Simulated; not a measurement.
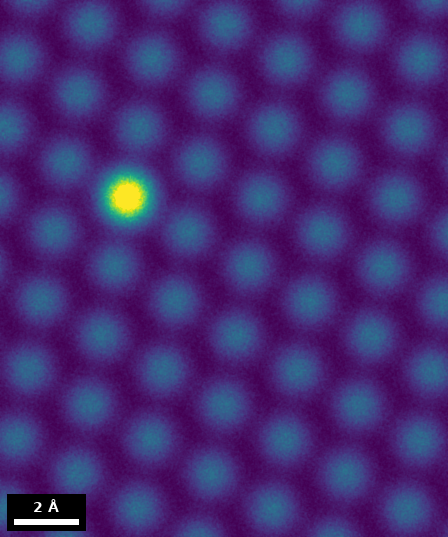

Z-contrast image of Co (Fm-3m, No. 225) along [110]. The image is simulated as a sum over atoms of Z^1.7, blurred by a 1.30 Å probe (no channelling). Shot noise was added.

The sample is 2 repeats (5.1 Å) thick. One point defect was put into the perfect crystal, without relaxing the atoms around it. Brightness is counted from the darkest point of the image. Host structure: the geometry given to an electronic-structure calculation, possibly off equilibrium.

### Where is the defect (in Å from the left and the top edge), and what does its contrast suggest?

At about 4 Å from the left and 6 Å from the top. The column is brighter, which points to a heavier atom. The column holds 2 atoms (Co) through the sample, and one Co atom is replaced by Ir, so its peak rises to about 390 % of that of its equals.

Timing: the run behind this (2 atoms in its input) needed 5.2 s on 2 threads of Arm Neoverse V1, with a peak memory of 0.34 GiB. The host was shared, so the time is rough. The program was a development build.
